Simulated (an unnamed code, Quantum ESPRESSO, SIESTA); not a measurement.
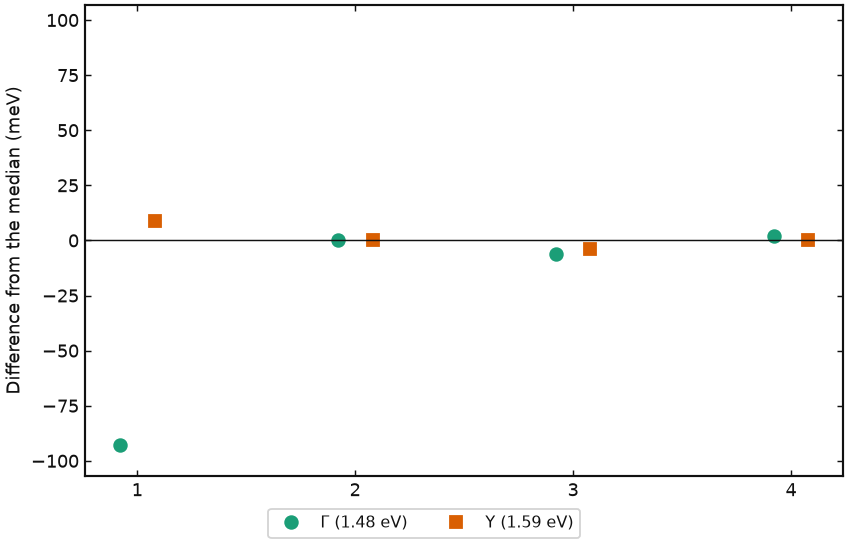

Direct gap at each named k point, for SnS, space group Pnma (No. 62), 8 atoms in the cell; a = 11.20 Å, b = 3.99 Å, c = 4.33 Å, α = 90.00°, β = 90.00°, γ = 90.00°. Four runs by three programs used PBE (no spin polarisation, no spin-orbit coupling) on the same cell and 3×7×6 k mesh. The plot shows each result less the median of the plane-wave and all-electron runs, which the legend gives. In reduced coordinates of the cell that was run, Y is (0, 0, 0.5). The smallest gap over all k points computed is less than these values: 0.95 eV in the unnamed code, from the valence top at (0.333, 0, −0.5) in reduced coordinates to the conduction bottom at (0, 0.286, 0) in reduced coordinates.

Q: The programs are the unnamed code, unnamed-code LAPW, Quantum ESPRESSO and SIESTA. Which number lies farthest out, and which program is it likely to be?

A: Number 1, off by −93 meV at Γ; it is SIESTA (local basis). The numbers: 1 SIESTA; 2 the unnamed code; 3 Quantum ESPRESSO; 4 unnamed-code LAPW.

The plane-wave and all-electron programs (unnamed code, Quantum ESPRESSO and unnamed-code LAPW) agree within 9 meV at these points. SIESTA departs by up to −93 meV (at Γ).

| program | kind | valence electrons | Γ (eV) | Y (eV) |
| --- | --- | --- | --- | --- |
| SIESTA | local basis | 80 | 1.384 | 1.602 |
| unnamed code | plane waves | 80 | 1.477 | 1.593 |
| Quantum ESPRESSO | plane waves | 80 | 1.471 | 1.589 |
| unnamed-code LAPW | all-electron | – | 1.479 | 1.593 |

Settings. PseudoDojo 0.4 standard (PBE files), Fermi-Dirac smearing of 0.05 eV (SIESTA 5.4.2). Unnamed-code PAW, 420 eV cutoff, Gaussian smearing of 0.011 eV (unnamed code). SSSP 1.3 efficiency PBE, 816 eV cutoff, Fermi-Dirac smearing of 0.05 eV (Quantum ESPRESSO). all-electron LAPW, Fermi-Dirac smearing of 0.05 eV (unnamed code).

Spin-orbit coupling is left out, which matters for Sn. LDA, GGA and most meta-GGA functionals understate gaps. SIESTA: the basis of atomic orbitals isn't converged, which shifts gaps and empty levels.

Wall-clock times with 8 atoms in the input: PBE single point in the unnamed code (2 runs), 8.1 to 33 s each on 4 threads of Intel Xeon at 2.7 GHz. The hosts were shared with other jobs. The unnamed code was a development build. The version of Quantum ESPRESSO was 7.5.
